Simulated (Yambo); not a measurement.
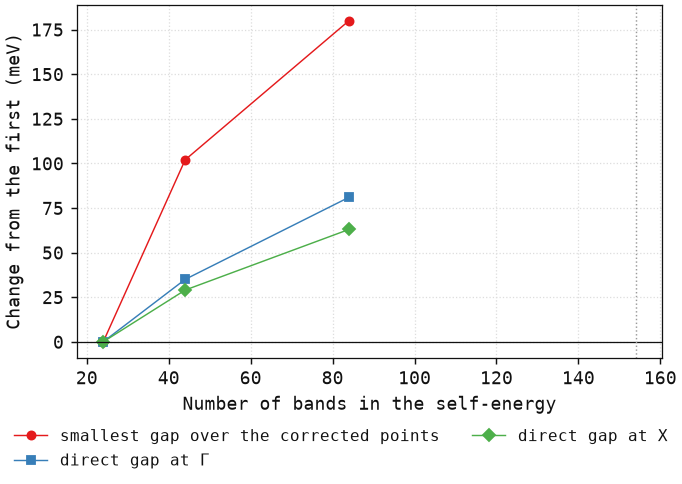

G0W0 gaps of zincblende BN, space group F-43m (No. 216), 2 atoms in the primitive cell (cubic a = 3.626 Å) as the number of bands in the self-energy is raised, all else fixed. Method: PBEsol, PseudoDojo 0.4.1 SR PBEsol standard, no spin polarisation, no spin-orbit coupling, 6×6×6 k mesh, 1143 eV cutoff, fixed occupations (Yambo 5.3.0).

| number of bands in the self-energy | smallest gap over the corrected points (eV) | direct gap at Γ (eV) | direct gap at X (eV) |
| --- | --- | --- | --- |
| 24 | 5.904 | 10.886 | 11.291 |
| 44 | 6.006 | 10.921 | 11.320 |
| 84 | 6.084 | 10.967 | 11.354 |

Estimate the values at 154 (dotted line), and the limit.

Lines in 1/N (N being the number of bands in the self-energy) through the last three points give 6.111 eV for the smallest gap over the corrected points, 10.974 eV for the direct gap at Γ and 11.361 eV for the direct gap at X. The run gives 6.121, 10.993 and 11.370 eV. The same form through the last three runs, this one included, points to 6.17, 11.02 and 11.39 eV in the limit of this setting.

The k mesh is coarse (spacing up to 0.50 Å⁻¹), so the values aren't converged. The usual form of BN is layered hexagonal. The settings that aren't varied aren't converged either.

Cost: 4 timed runs behind this (inputs of 2 atoms) took 56 s to 5.3 min of wall time each, on one thread of AMD EPYC 7R43 (Zen 3). The hosts were shared with other jobs, which can slow a run. The ground-state runs before Yambo's aren't counted.
